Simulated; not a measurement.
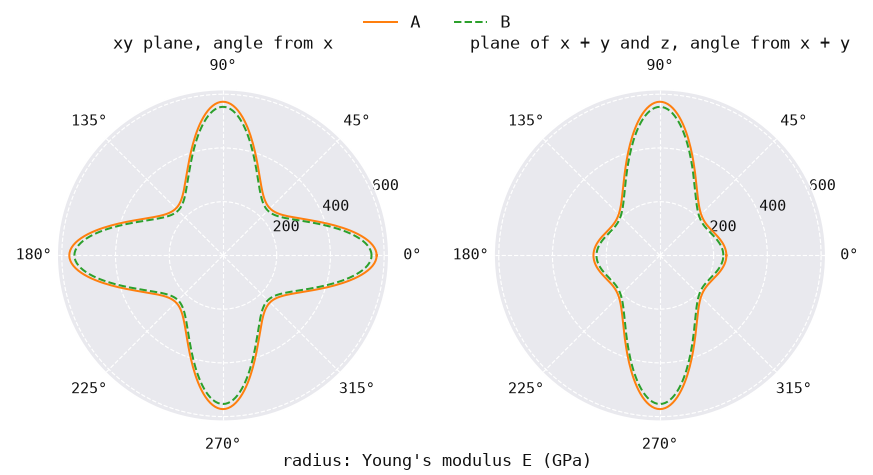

The figure compares two calculations of the directional Young's modulus. The first is for HfO₂, space group Fm-3m (No. 225).

The given structure:
```
CELL_PARAMETERS angstrom
0.00000 2.49809 2.49809
2.49809 0.00000 2.49809
2.49809 2.49809 0.00000
ATOMIC_POSITIONS crystal
Hf 0.00000 0.00000 0.00000
O 0.25000 0.25000 0.25000
O 0.75000 0.75000 0.75000
```

Computed with an electronic-structure code: elastic stress-strain coefficients at zero temperature from small strains of the given cell, Voigt order xx yy zz yz xz xy, Cartesian axes of the cell vectors; plane waves with PAW datasets, Γ-centred k mesh. Level: PBEsol, no spin polarisation.

```tsv
setting	value
wave cutoff	420 eV
k mesh	8×8×8
occupations	fixed
ions	relaxed
strain amplitude	0.002
```

In the second, the cell is expanded by 1.8 % in volume, to 10.57 Å³/atom.

### Which of A and B is the second calculation, and what did the change do?

B. The bulk modulus falls from 297.7 to 276.7 GPa (−7.1 %), the shear modulus falls from 123.0 to 118.7 GPa (−3.5 %), the least Young's modulus over all directions falls from 208.1 to 198.3 GPa (−4.7 %) and the largest falls from 572.1 to 553.2 GPa (−3.3 %). The shift of the bulk modulus amounts to a pressure derivative K′ = −d ln K/d ln V of 4.21.

Time and hardware: two timed runs behind this (PBEsol elastic-constant; inputs of 3 atoms) took 31 s of wall time each, on one thread of Arm Neoverse V1. Launch command: `dft run input.yaml --threads 1 --pin off --max-ram 3072MiB --backend cpu --events-out ev --progress --plain --runs-dir out`. The hosts were shared, and the program was a development build.
